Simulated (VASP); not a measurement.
# Optical-spectrum calculation of Cu (part 3 of 3)

The same run, continued: Cu (Fm-3m, 1 atom in the cell); Kohn-Sham DFT of a periodic cell, PBE, VASP PAW PBE potentials, recommended, no spin polarisation (VASP 6.6.1); cutoff 520 eV, 34×34×34 k-mesh, Gaussian smearing of 0.05 eV. The structure derives from an entry of the Crystallography Open Database.

Geometry of the input (Å; fractional positions):
```
0.0000  1.7849  1.7849
1.7849  0.0000  1.7849
1.7849  1.7849  0.0000
Cu 0.0000  0.0000  0.0000
```

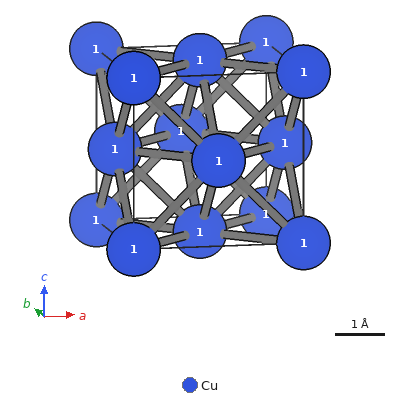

**Figure 1.** The structure (ball-and-stick view of the cell 4 times as large as that of the calculation, set on its symmetry axes, seen slightly off an axis; atoms are numbered from 1 in the order of the input).

## Parts of OUTCAR, continued
```
  frequency dependent IMAGINARY DIELECTRIC FUNCTION (independent particle, no local field effects) current-current
     E(ev)      X         Y         Z        XY        YZ        ZX
  --------------------------------------------------------------------------------------------------------------
     0.00000     0.00000     0.00000     0.00000     0.00000     0.00000     0.00000
     1.82442     8.89690     8.89690     8.89690     0.00000     0.00000     0.00000
     3.64883     6.30793     6.30793     6.30793    -0.00000     0.00000     0.00000
     5.47325     6.18445     6.18445     6.18445     0.00000     0.00000    -0.00000
     7.29766     2.42635     2.42635     2.42635     0.00000     0.00000     0.00000
     9.12208     2.27288     2.27288     2.27288    -0.00000    -0.00000     0.00000
    10.94649     1.76361     1.76361     1.76361    -0.00000     0.00000     0.00000
    12.77091     1.91942     1.91942     1.91942     0.00000     0.00000    -0.00000
    14.59532     1.41412     1.41412     1.41412    -0.00000    -0.00000     0.00000
    16.41974     1.43067     1.43067     1.43067     0.00000     0.00000    -0.00000
    18.24415     1.31300     1.31300     1.31300    -0.00000    -0.00000     0.00000
    20.06857     0.68877     0.68877     0.68877     0.00000     0.00000     0.00000
    21.89298     0.69658     0.69658     0.69658    -0.00000    -0.00000     0.00000
    23.71740     0.94372     0.94372     0.94372    -0.00000    -0.00000     0.00000
    25.54181     0.87758     0.87758     0.87758    -0.00000     0.00000     0.00000
    27.36623     0.57544     0.57544     0.57544     0.00000    -0.00000     0.00000
    29.19064     0.30915     0.30915     0.30915    -0.00000    -0.00000     0.00000
    31.01506     0.40943     0.40943     0.40943     0.00000    -0.00000     0.00000
    32.83947     0.29491     0.29491     0.29491     0.00000    -0.00000    -0.00000
    34.66389     0.36860     0.36860     0.36860    -0.00000     0.00000    -0.00000
    36.48830     0.31559     0.31559     0.31559    -0.00000    -0.00000     0.00000
    38.31272     0.33398     0.33398     0.33398    -0.00000     0.00000    -0.00000
    40.13713     0.29417     0.29417     0.29417     0.00000     0.00000    -0.00000
    41.96155     0.32052     0.32052     0.32052    -0.00000    -0.00000    -0.00000
    43.78596     0.26826     0.26826     0.26826     0.00000     0.00000     0.00000
    45.61038     0.30647     0.30647     0.30647    -0.00000    -0.00000    -0.00000
    47.43479     0.29344     0.29344     0.29344     0.00000     0.00000     0.00000
    49.25921     0.24495     0.24495     0.24495     0.00000     0.00000    -0.00000
    51.08362     0.22642     0.22642     0.22642     0.00000    -0.00000     0.00000
    52.90804     0.22850     0.22850     0.22850     0.00000     0.00000    -0.00000
    54.73245     0.18729     0.18729     0.18729     0.00000     0.00000     0.00000
    56.55687     0.14586     0.14586     0.14586     0.00000     0.00000    -0.00000
    58.38128     0.20171     0.20171     0.20171     0.00000     0.00000    -0.00000
    60.20570     0.17776     0.17776     0.17776     0.00000     0.00000     0.00000
    62.03011     0.17590     0.17590     0.17590     0.00000     0.00000    -0.00000
    63.85453     0.14233     0.14233     0.14233     0.00000     0.00000     0.00000
    65.67894     0.13277     0.13277     0.13277     0.00000     0.00000     0.00000
    67.50336     0.16232     0.16232     0.16232    -0.00000    -0.00000    -0.00000
    69.32777     0.15744     0.15744     0.15744     0.00000     0.00000     0.00000
    71.15219     0.16280     0.16280     0.16280    -0.00000    -0.00000    -0.00000
    72.97660     0.18394     0.18394     0.18394     0.00000    -0.00000     0.00000
    74.80102     0.14409     0.14409     0.14409     0.00000     0.00000    -0.00000
    76.62543     0.15598     0.15598     0.15598     0.00000    -0.00000     0.00000
    78.44985     0.14637     0.14637     0.14637     0.00000    -0.00000     0.00000
    80.27426     0.20001     0.20001     0.20001     0.00000    -0.00000     0.00000
    82.09868     0.22527     0.22527     0.22527     0.00000     0.00000    -0.00000
    83.92309     0.33148     0.33148     0.33148     0.00000     0.00000    -0.00000
    85.74751     0.15405     0.15405     0.15405     0.00000     0.00000    -0.00000
    87.57192     0.24952     0.24952     0.24952     0.00000    -0.00000     0.00000
    89.39634     0.27512     0.27512     0.27512     0.00000     0.00000    -0.00000
    91.22075     0.13171     0.13171     0.13171     0.00000     0.00000    -0.00000
    93.04517     0.07638     0.07638     0.07638     0.00000     0.00000     0.00000
    94.86958     0.06022     0.06022     0.06022     0.00000     0.00000     0.00000
    96.69400     0.08266     0.08266     0.08266     0.00000     0.00000    -0.00000
    98.51841     0.05153     0.05153     0.05153    -0.00000    -0.00000     0.00000
   100.34283     0.06139     0.06139     0.06139    -0.00000    -0.00000    -0.00000
   102.16724     0.05512     0.05512     0.05512     0.00000     0.00000    -0.00000
   103.99166     0.06413     0.06413     0.06413     0.00000     0.00000     0.00000
   105.81607     0.05574     0.05574     0.05574     0.00000    -0.00000     0.00000
   107.64049     0.04393     0.04393     0.04393    -0.00000    -0.00000    -0.00000
   109.46490     0.04118     0.04118     0.04118     0.00000     0.00000    -0.00000
   111.28932     0.05231     0.05231     0.05231    -0.00000    -0.00000     0.00000
   113.11373     0.04109     0.04109     0.04109    -0.00000    -0.00000     0.00000
   114.93815     0.03522     0.03522     0.03522    -0.00000     0.00000     0.00000
   116.76256     0.03037     0.03037     0.03037     0.00000    -0.00000     0.00000
   118.58698     0.02936     0.02936     0.02936     0.00000     0.00000     0.00000
   120.41139     0.02904     0.02904     0.02904     0.00000     0.00000     0.00000
   122.23581     0.03580     0.03580     0.03580     0.00000     0.00000    -0.00000
   124.06022     0.03019     0.03019     0.03019     0.00000     0.00000    -0.00000
   125.88464     0.02722     0.02722     0.02722     0.00000     0.00000    -0.00000
   127.70905     0.02311     0.02311     0.02311     0.00000     0.00000     0.00000
   129.53347     0.01835     0.01835     0.01835    -0.00000    -0.00000     0.00000
   131.35788     0.01416     0.01416     0.01416     0.00000     0.00000     0.00000
   133.18230     0.01182     0.01182     0.01182    -0.00000     0.00000     0.00000
   135.00671     0.00972     0.00972     0.00972     0.00000     0.00000    -0.00000
   136.83113     0.00909     0.00909     0.00909    -0.00000    -0.00000     0.00000
   138.65555     0.00697     0.00697     0.00697     0.00000     0.00000    -0.00000
   140.47996     0.00318     0.00318     0.00318     0.00000    -0.00000     0.00000
   142.30438     0.00112     0.00112     0.00112    -0.00000    -0.00000     0.00000
   144.12879     0.00029     0.00029     0.00029     0.00000     0.00000     0.00000
   145.95321     0.00002     0.00002     0.00002     0.00000    -0.00000     0.00000
   147.77762     0.00000     0.00000     0.00000     0.00000     0.00000     0.00000
   149.60204     0.00000     0.00000     0.00000     0.00000     0.00000     0.00000
   151.42645     0.00000     0.00000     0.00000     0.00000     0.00000     0.00000
   153.25087     0.00000     0.00000     0.00000     0.00000     0.00000     0.00000
   155.07528     0.00000     0.00000     0.00000     0.00000     0.00000     0.00000
   156.89970     0.00000     0.00000     0.00000     0.00000     0.00000     0.00000
   158.72411     0.00000     0.00000     0.00000     0.00000     0.00000     0.00000
   160.54853     0.00000     0.00000     0.00000     0.00000     0.00000     0.00000
   162.37294     0.00000     0.00000     0.00000     0.00000     0.00000     0.00000
   164.19736     0.00000     0.00000     0.00000     0.00000     0.00000     0.00000
   166.02177     0.00000     0.00000     0.00000     0.00000     0.00000     0.00000
   167.84619     0.00000     0.00000     0.00000     0.00000     0.00000     0.00000
   169.67060     0.00000     0.00000     0.00000     0.00000     0.00000     0.00000
   171.49502     0.00000     0.00000     0.00000     0.00000     0.00000     0.00000
   173.31943     0.00000     0.00000     0.00000     0.00000     0.00000     0.00000
   175.14385     0.00000     0.00000     0.00000     0.00000     0.00000     0.00000
   176.96826     0.00000     0.00000     0.00000     0.00000     0.00000     0.00000
   178.79268     0.00000     0.00000     0.00000     0.00000     0.00000     0.00000
   180.61709     0.00000     0.00000     0.00000     0.00000     0.00000     0.00000

  frequency dependent      REAL DIELECTRIC FUNCTION (independent particle, no local field effects) current-current
     E(ev)        X           Y           Z          XY          YZ          ZX
  --------------------------------------------------------------------------------------------------------------
     0.00000     8.33471     8.33471     8.33471     0.00000    -0.00000    -0.00000
     1.82442    12.86945    12.86945    12.86945    -0.00000    -0.00000     0.00000
     3.64883     3.43397     3.43397     3.43397    -0.00000     0.00000     0.00000
     5.47325     0.16110     0.16110     0.16110     0.00000     0.00000    -0.00000
     7.29766     0.64790     0.64790     0.64790    -0.00000    -0.00000     0.00000
     9.12208     0.80900     0.80900     0.80900     0.00000     0.00000    -0.00000
    10.94649     0.97867     0.97867     0.97867     0.00000     0.00000    -0.00000
    12.77091     1.04346     1.04346     1.04346    -0.00000    -0.00000     0.00000
    14.59532     0.80359     0.80359     0.80359     0.00000     0.00000    -0.00000
    16.41974     0.42734     0.42734     0.42734     0.00000    -0.00000    -0.00000
    18.24415     0.53373     0.53373     0.53373    -0.00000    -0.00000     0.00000
    20.06857     0.55416     0.55416     0.55416    -0.00000    -0.00000    -0.00000
    21.89298     0.75869     0.75869     0.75869    -0.00000    -0.00000    -0.00000
    23.71740     0.97756     0.97756     0.97756    -0.00000    -0.00000    -0.00000
    25.54181     0.58284     0.58284     0.58284     0.00000    -0.00000     0.00000
    27.36623     0.49766     0.49766     0.49766    -0.00000    -0.00000     0.00000
    29.19064     0.64018     0.64018     0.64018     0.00000     0.00000    -0.00000
    31.01506     0.72325     0.72325     0.72325    -0.00000     0.00000     0.00000
    32.83947     0.73805     0.73805     0.73805     0.00000     0.00000     0.00000
    34.66389     0.81682     0.81682     0.81682     0.00000     0.00000     0.00000
    36.48830     0.78082     0.78082     0.78082    -0.00000    -0.00000    -0.00000
    38.31272     0.80858     0.80858     0.80858     0.00000     0.00000     0.00000
    40.13713     0.85099     0.85099     0.85099    -0.00000    -0.00000     0.00000
    41.96155     0.83453     0.83453     0.83453    -0.00000     0.00000    -0.00000
    43.78596     0.84303     0.84303     0.84303     0.00000     0.00000    -0.00000
    45.61038     0.86328     0.86328     0.86328     0.00000    -0.00000     0.00000
    47.43479     0.84700     0.84700     0.84700    -0.00000    -0.00000     0.00000
    49.25921     0.84626     0.84626     0.84626     0.00000     0.00000    -0.00000
    51.08362     0.84932     0.84932     0.84932    -0.00000    -0.00000     0.00000
    52.90804     0.84263     0.84263     0.84263     0.00000     0.00000    -0.00000
    54.73245     0.86223     0.86223     0.86223    -0.00000    -0.00000     0.00000
    56.55687     0.88258     0.88258     0.88258     0.00000    -0.00000     0.00000
    58.38128     0.90261     0.90261     0.90261     0.00000     0.00000    -0.00000
    60.20570     0.91801     0.91801     0.91801     0.00000     0.00000     0.00000
    62.03011     0.87026     0.87026     0.87026    -0.00000    -0.00000    -0.00000
    63.85453     0.87759     0.87759     0.87759    -0.00000    -0.00000    -0.00000
    65.67894     0.90348     0.90348     0.90348     0.00000     0.00000    -0.00000
    67.50336     0.91463     0.91463     0.91463    -0.00000    -0.00000    -0.00000
    69.32777     0.93752     0.93752     0.93752    -0.00000     0.00000     0.00000
    71.15219     0.92770     0.92770     0.92770     0.00000     0.00000    -0.00000
    72.97660     0.90405     0.90405     0.90405     0.00000    -0.00000     0.00000
    74.80102     0.93401     0.93401     0.93401     0.00000     0.00000     0.00000
    76.62543     0.93554     0.93554     0.93554    -0.00000     0.00000    -0.00000
    78.44985     0.95274     0.95274     0.95274     0.00000     0.00000     0.00000
    80.27426     0.98644     0.98644     0.98644    -0.00000     0.00000     0.00000
    82.09868     0.94563     0.94563     0.94563     0.00000     0.00000    -0.00000
    83.92309     0.91123     0.91123     0.91123     0.00000     0.00000    -0.00000
    85.74751     0.82394     0.82394     0.82394    -0.00000    -0.00000    -0.00000
    87.57192     0.90523     0.90523     0.90523     0.00000    -0.00000     0.00000
    89.39634     0.75857     0.75857     0.75857     0.00000    -0.00000    -0.00000
    91.22075     0.73435     0.73435     0.73435     0.00000     0.00000     0.00000
    93.04517     0.78940     0.78940     0.78940    -0.00000    -0.00000     0.00000
    94.86958     0.82155     0.82155     0.82155     0.00000    -0.00000    -0.00000
    96.69400     0.82395     0.82395     0.82395    -0.00000     0.00000    -0.00000
    98.51841     0.84102     0.84102     0.84102    -0.00000    -0.00000    -0.00000
   100.34283     0.86002     0.86002     0.86002    -0.00000    -0.00000    -0.00000
   102.16724     0.86411     0.86411     0.86411     0.00000     0.00000     0.00000
   103.99166     0.86236     0.86236     0.86236     0.00000     0.00000     0.00000
   105.81607     0.87977     0.87977     0.87977     0.00000     0.00000    -0.00000
   107.64049     0.87241     0.87241     0.87241    -0.00000    -0.00000    -0.00000
   109.46490     0.88288     0.88288     0.88288    -0.00000    -0.00000    -0.00000
   111.28932     0.89088     0.89088     0.89088    -0.00000    -0.00000    -0.00000
   113.11373     0.87914     0.87914     0.87914     0.00000    -0.00000    -0.00000
   114.93815     0.88523     0.88523     0.88523    -0.00000    -0.00000     0.00000
   116.76256     0.89797     0.89797     0.89797     0.00000     0.00000     0.00000
   118.58698     0.89890     0.89890     0.89890    -0.00000    -0.00000     0.00000
   120.41139     0.90487     0.90487     0.90487    -0.00000     0.00000    -0.00000
   122.23581     0.90650     0.90650     0.90650    -0.00000     0.00000    -0.00000
   124.06022     0.90545     0.90545     0.90545     0.00000     0.00000     0.00000
   125.88464     0.90042     0.90042     0.90042     0.00000    -0.00000    -0.00000
   127.70905     0.90073     0.90073     0.90073    -0.00000    -0.00000     0.00000
   129.53347     0.90597     0.90597     0.90597    -0.00000    -0.00000     0.00000
   131.35788     0.90651     0.90651     0.90651     0.00000     0.00000     0.00000
   133.18230     0.91190     0.91190     0.91190    -0.00000     0.00000    -0.00000
   135.00671     0.91267     0.91267     0.91267    -0.00000     0.00000    -0.00000
   136.83113     0.91636     0.91636     0.91636    -0.00000     0.00000    -0.00000
   138.65555     0.91893     0.91893     0.91893    -0.00000     0.00000    -0.00000
   140.47996     0.92239     0.92239     0.92239    -0.00000     0.00000     0.00000
   142.30438     0.92643     0.92643     0.92643    -0.00000     0.00000    -0.00000
   144.12879     0.93058     0.93058     0.93058    -0.00000     0.00000    -0.00000
   145.95321     0.93409     0.93409     0.93409    -0.00000     0.00000     0.00000
   147.77762     0.93703     0.93703     0.93703    -0.00000     0.00000     0.00000
   149.60204     0.93958     0.93958     0.93958    -0.00000     0.00000     0.00000
   151.42645     0.94188     0.94188     0.94188    -0.00000     0.00000     0.00000
   153.25087     0.94397     0.94397     0.94397    -0.00000     0.00000     0.00000
   155.07528     0.94590     0.94590     0.94590    -0.00000     0.00000     0.00000
   156.89970     0.94769     0.94769     0.94769    -0.00000     0.00000     0.00000
   158.72411     0.94936     0.94936     0.94936    -0.00000     0.00000     0.00000
   160.54853     0.95094     0.95094     0.95094    -0.00000     0.00000     0.00000
   162.37294     0.95242     0.95242     0.95242    -0.00000     0.00000     0.00000
   164.19736     0.95382     0.95382     0.95382    -0.00000     0.00000     0.00000
   166.02177     0.95514     0.95514     0.95514    -0.00000     0.00000     0.00000
   167.84619     0.95640     0.95640     0.95640    -0.00000     0.00000     0.00000
   169.67060     0.95759     0.95759     0.95759    -0.00000     0.00000     0.00000
   171.49502     0.95873     0.95873     0.95873    -0.00000     0.00000     0.00000
   173.31943     0.95981     0.95981     0.95981    -0.00000     0.00000     0.00000
   175.14385     0.96085     0.96085     0.96085    -0.00000     0.00000     0.00000
   176.96826     0.96184     0.96184     0.96184    -0.00000     0.00000     0.00000
   178.79268     0.96279     0.96279     0.96279    -0.00000     0.00000     0.00000
   180.61709     0.96370     0.96370     0.96370    -0.00000     0.00000     0.00000
```

## CONTCAR
```
Cu
   1.00000000000000
     0.0000000000000000    1.7848606277000001    1.7848606277000001
     1.7848606277000001    0.0000000000000000    1.7848606277000001
     1.7848606277000001    1.7848606277000001    0.0000000000000000
  Cu
     1
Direct
     0.0000000000000000    0.0000000000000000    0.0000000000000000

  0.00000000E+00  0.00000000E+00  0.00000000E+00
```

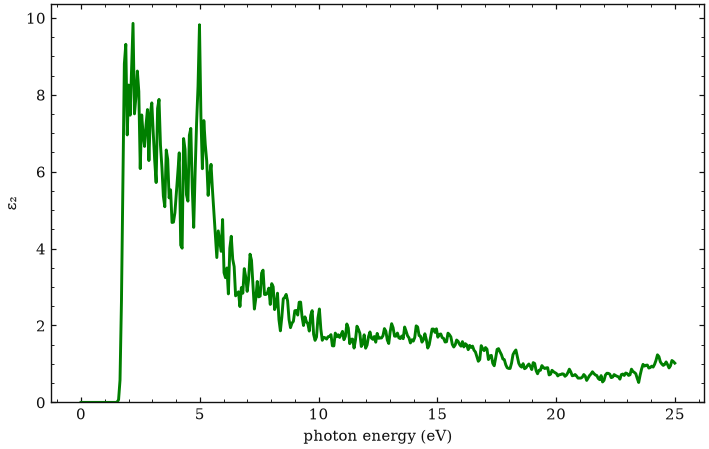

**Figure 2.** Imaginary part of the dielectric function (first component that the program prints). The highest peak, 9.9, lies at 2.19 eV.

## Results in brief

- outcome: converged
- space group (tolerance 0.01 Å): Fm-3m (225)
- electrons treated: 11
- free energy: −3.7121 eV
- Fermi energy of the self-consistent step: 8.105 eV
- gap on the k-point mesh: none (metallic)
- pressure: 8.48 GPa
- largest force (length of the vector): under 0.001 eV/Å
- wall time: 2 min (CPU time 7.9 min)
- peak memory: 0.68 GiB

The cell is under a pressure of 8.5 GPa at this level, so it is not at its volume of zero pressure.

Hardware used: 4 MPI ranks of Intel Xeon Platinum 8259CL (Skylake/Cascade Lake). The host was shared with other jobs.
